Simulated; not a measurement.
**Two runs on TaN**

System: TaN (4 atoms in the cell).
Method of run 1: DFT, PBE, all-electron LAPW, scalar-relativistic, no spin polarisation.

The structure derives from an entry of the Crystallography Open Database. Text and figures count atoms from 1; the logs count them from 0 in places.

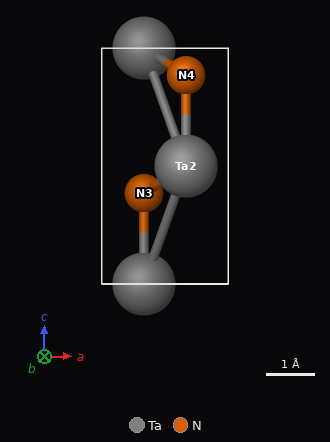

Fig. 1: The structure as given in the input (ball-and-stick view of the cell of the calculation, along the b axis; atoms are numbered from 1 in the order of the input). An atom can appear more than once, as a periodic image.

The input, run 1:
```yaml
crystal:
  lattice:
    - [3.05, 0.0, 0.0]
    - [-1.525, 2.6413774815, 0.0]
    - [0.0, 0.0, 4.94]
  atoms:
    - { symbol: Ta, position: [0.3333333333, 0.6666666667, 0.0] }
    - { symbol: Ta, position: [0.6666666667, 0.3333333333, 0.5] }
    - { symbol: "N", position: [0.3333333333, 0.6666666667, 0.385] }
    - { symbol: "N", position: [0.6666666667, 0.3333333333, 0.885] }
kpoints:
  mp_grid: { grid: [7, 7, 4] }
scf:
  occupations: { method: fermi_dirac, width: 0.03 }
hamiltonian:
  xc: pbe
  pseudopotentials: { kind: all_electron, lapw: { basis_error: 0.001 } }
output:
  forces: true
  stress: true
  eigenvalues: true
  populations: true
```

Command:
```bash
dft run input.yaml --threads 1 --pin off --max-ram 3072MiB --backend cpu --events-out ev --progress --plain --runs-dir out
```

Hardware: 1 thread of Intel Xeon (Granite Rapids), 32 GiB of memory available, shared host.

Output, shortened to warnings, some set-up lines, iterations and results (run 1):
```
Basis set: ecut = 528.3854023449039 eV, 1099 PW (Γ), exchange–correlation at level 2
Symmetry: 12 space group operations
k-points: 24 of 196 (time reversal used)
Initial density: superposition of atomic densities (chi_scale 0.1, normalization cell, long waves kept (reshape's long-wave potential 0.00 eV rms))
[...]
SCF iter   1: F=—  HF=-852121.381153 eV  |F-HF|=—  |Δ(HF+E_count)|=         —  Δρ=1.84e-1  dr2=1.43e1  ethr=1.37e-2  ⟨swp⟩=2.0  Hψ=9601  notcnv=0
SCF iter   2: F=—  HF=-852116.374416 eV  |F-HF|=—  |Δ(HF+E_count)|=    5.01e0  Δρ=5.29e-2  dr2=1.33e0  ethr=1.28e-3  ⟨swp⟩=2.0  Hψ=7497  notcnv=0
SCF iter   3: F=—  HF=-852116.129137 eV  |F-HF|=—  |Δ(HF+E_count)|=         —  Δρ=2.98e-2  dr2=4.07e-1  ethr=1.28e-3  ⟨swp⟩=2.7  Hψ=4250  notcnv=0
SCF iter   4: F=—  HF=-852116.154469 eV  |F-HF|=—  |Δ(HF+E_count)|=   2.53e-2  Δρ=8.26e-3  dr2=2.47e-2  ethr=3.91e-4  ⟨swp⟩=3.0  Hψ=4544  notcnv=0
SCF iter   5: F=—  HF=-852116.036389 eV  |F-HF|=—  |Δ(HF+E_count)|=   1.18e-1  Δρ=2.75e-3  dr2=1.62e-3  ethr=2.38e-5  ⟨swp⟩=3.0  Hψ=4551  notcnv=0
SCF iter   6: F=—  HF=-852116.036935 eV  |F-HF|=—  |Δ(HF+E_count)|=   5.45e-4  Δρ=5.09e-4  dr2=8.54e-5  ethr=1.55e-6  ⟨swp⟩=3.0  Hψ=4286  notcnv=0
SCF iter   7: F=—  HF=-852116.036964 eV  |F-HF|=—  |Δ(HF+E_count)|=   2.90e-5  Δρ=1.50e-4  dr2=7.62e-6  ethr=8.21e-8  ⟨swp⟩=3.0  Hψ=4289  notcnv=0
SCF iter   8: F=—  HF=-852116.036962 eV  |F-HF|=—  |Δ(HF+E_count)|=   1.69e-6  Δρ=2.43e-5  dr2=2.08e-7  ethr=7.33e-9  ⟨swp⟩=3.0  Hψ=4331  notcnv=0
SCF iter   9: F=-852116.036962 eV  HF=-852116.036962 eV  |F-HF|=1.62e-8  |Δ(HF+E_count)|=   3.17e-8  Δρ=8.17e-6  dr2=2.32e-8  ethr=2.00e-10  ⟨swp⟩=3.0  Hψ=4270  notcnv=0
SCF 1 converged in 9 iterations: F = -852116.036962 eV  dr2 = 2.32e-8
SCF converged after 9 iterations
Free energy (F): -852116.036962 eV
Harris-Foulkes:  -852116.036962 eV  (|F-HF|=1.62e-8)
Internal energy: -852116.033834 eV  (E = F + TS)
E sigma→0 (E₀):  -852116.035398 eV
Entropy (-TS):   -0.003128 eV (-0.782 meV/atom)
Fermi energy:    28.304793 eV
--- Per-component energies (eV) ---
  E_band       = -11211.418842
  E_kinetic    = 950940.512298
  E_xc         = -17639.936499
  E_electrostatic = -1785416.609633  (all electrons and nuclei)
  E_smearing   = -0.003128  (= −TS)
  E_closure    = 0.000000  (closes the sum)
  E_atoms      = -852082.224143  (free atoms, spherical and without spin; not in F)
  Σ components = -852116.036962   (vs F -852116.036962, Δ=0.00e0)
  Basis errors (estimates in eV, not in F): energy 4.5e-4 per atom: plane waves 4.2e-4 (2.5e-4 summed), levels above the bands 1.7e-171, relativity 3.8e-8, radial functions 3.8e-5, core shells 4.3e-11; eigenvalues (radial functions only) 1.4e-6; not estimated: angular momenta, meshes, grids; target …
--- Forces (eV/Å), atoms counted from 1 ---
  atom   1  Ta     0.00000000    -0.00000000     1.93333493
  atom   2  Ta     0.00000000     0.00000000     1.93333493
  atom   3  N     -0.00000000    -0.00000000    -1.93331515
  atom   4  N     -0.00000000     0.00000000    -1.93331515
  max |Σ_I F_I| component: 3.95e-5 eV/Å
--- Stress (GPa, compression-positive) ---
      143.845428      -0.000000       0.000000
        0.000000     143.845428       0.000000
        0.000000       0.000000     116.204790
  P = ⅓ Tr σ = 134.6319 GPa (1346.319 kbar)
--- Löwdin populations: 4 sites ---
  site symbol       q [e]
     0     Ta     72.4305
     1     Ta     72.4305
     2      N      7.4688
     3      N      7.4688
  spilling = 0.001258 (of n_electrons = 160.000000)
```

For run 2 the input was changed thus:
```diff
-  pseudopotentials: { kind: all_electron, lapw: { basis_error: 0.001 } }
+  pseudopotentials: { kind: paw }
+  write_density: true
+  write_potential: true
+  elf: true
+  volumetric_format: npy
```

How does run 2 compare with run 1?

The total energies belong to different models, so their difference says nothing on which is more stable or more accurate. The pressure goes from 134.63 to 136.87 GPa. The SCF takes 6 iterations against 9. The plane waves at Γ go from 1099 to 785. The two runs start from different initial densities, which also moves the count.

Output, shortened to warnings, some set-up lines, iterations and results (run 2):
```
Basis set: ecut = 420 eV, 785 PW (Γ), exchange–correlation on 48×48×72 points (8 copies of the dense FFT grid, shifted against one another)
Symmetry: 12 space group operations
k-points: 24 of 196 (time reversal used)
Initial density: superposition of atomic densities (neutral atoms: chi_scale 0, normalization atom), corrected by the library's trained network
[...]
SCF iter   1: F=—  HF=-20630.054739 eV  |F-HF|=—  |Δ(HF+E_count)|=         —  Δρ=2.51e-2  dr2=2.37e-1  ethr=1.77e-3  ⟨swp⟩=5.9  Hψ=2500  notcnv=0
SCF iter   2: F=—  HF=-20629.993231 eV  |F-HF|=—  |Δ(HF+E_count)|=   6.15e-2  Δρ=5.03e-3  dr2=4.39e-3  ethr=6.58e-4  ⟨swp⟩=2.0  Hψ=937  notcnv=0  defer=2
SCF iter   3: F=—  HF=-20629.992998 eV  |F-HF|=—  |Δ(HF+E_count)|=   2.33e-4  Δρ=2.02e-3  dr2=5.79e-4  ethr=1.22e-5  ⟨swp⟩=2.2  Hψ=662  notcnv=0  defer=2
SCF iter   4: F=—  HF=-20629.993154 eV  |F-HF|=—  |Δ(HF+E_count)|=   1.56e-4  Δρ=1.31e-4  dr2=2.96e-6  ethr=1.61e-6  ⟨swp⟩=2.1  Hψ=793  notcnv=0  defer=2
SCF iter   5: F=—  HF=-20629.993173 eV  |F-HF|=—  |Δ(HF+E_count)|=   1.91e-5  Δρ=3.14e-5  dr2=1.10e-7  ethr=8.21e-9  ⟨swp⟩=2.0  Hψ=901  notcnv=0  defer=2
SCF iter   6: F=-20629.993173 eV  HF=-20629.993173 eV  |F-HF|=3.31e-10  |Δ(HF+E_count)|=   6.50e-8  Δρ=3.10e-6  dr2=1.36e-9  ethr=2.78e-10  ⟨swp⟩=9.2  Hψ=3473  notcnv=0
SCF 1 converged in 6 iterations: F = -20629.993173 eV  dr2 = 1.36e-9
SCF converged after 6 iterations
Free energy (F): -20629.993173 eV
Harris-Foulkes:  -20629.993173 eV  (|F-HF|=3.31e-10)
Internal energy: -20629.989883 eV  (E = F + TS)
E sigma→0 (E₀):  -20629.991528 eV
Entropy (-TS):   -0.003291 eV (-0.823 meV/atom)
Fermi energy:    22.676247 eV
--- Per-component energies (eV) ---
  E_band       = -46.524202
  E_kinetic    = 1043.912886
  E_local      = -1346.388965  (includes V_loc(G=0)·N_el)
  E_nonlocal   = 134.306820
  E_hartree    = 487.459033
  E_xc         = -569.369236
  E_vxc        = -577.096203  (∫ρ·V_xc dr)
  E_paw        = -17057.596300  (= ΣΔE_a)
  E_vpaw       = -276.178107  (= ΣTr[D̂ρ^β])
  E_aug_tail   = 0.000609  (compensation charges beyond the density's cutoff)
  E_ewald      = -3322.314729
  E_smearing   = -0.003291  (= −TS)
  E_closure    = -0.000000  (closes the sum)
  Σ components = -20629.993173   (vs F -20629.993173, Δ=0.00e0)
--- Forces (eV/Å), atoms counted from 1 ---
  atom   1  Ta     0.00000000    -0.00000000     1.95301295
  atom   2  Ta     0.00000000     0.00000000     1.95301295
  atom   3  N      0.00000000    -0.00000000    -1.95300648
  atom   4  N     -0.00000000     0.00000000    -1.95300648
  max |Σ_I F_I| component: 1.30e-5 eV/Å
--- Stress (GPa, compression-positive) ---
      146.230131       0.000000       0.000000
        0.000000     146.230131       0.000000
        0.000000       0.000000     118.158799
  P = ⅓ Tr σ = 136.8730 GPa (1368.730 kbar)
--- Löwdin populations: 4 sites ---
  site symbol       q [e]
     0     Ta     12.3926
     1     Ta     12.3926
     2      N      5.5073
     3      N      5.5073
  spilling = 0.005559 (of n_electrons = 36.000000)
```

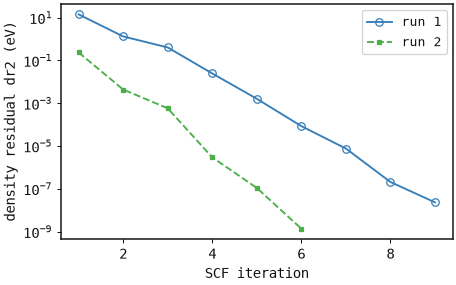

Fig. 2: Convergence of the two runs: density residual dr2 against the SCF iteration. Run 1 takes 9 iterations in all, and run 2 takes 6.

The two runs side by side:

| quantity | run 1 | run 2 |
| --- | --- | --- |
| outcome | converged | converged |
| free energy per atom (eV) | −213029.0092 | −5157.4983 |
| energy per atom, smearing taken to zero (eV) | −213029.0088 | −5157.4979 |
| pressure (GPa) | 134.63 | 136.87 |
| largest force (eV/Å) | 1.933 | 1.953 |
| SCF iterations | 9 | 6 |
| irreducible k-points | 24 | 24 |
| plane waves at Γ | 1099 | 785 |
| wall time (shared host) | 34 s | 1.6 s |

For both runs: Spin–orbit coupling is left out, which matters for Ta. For run 1: The cell is under a pressure of 135 GPa at this level, so it is not at its volume of zero pressure. For run 2: The cell is under a pressure of 137 GPa at this level, so it is not at its volume of zero pressure.
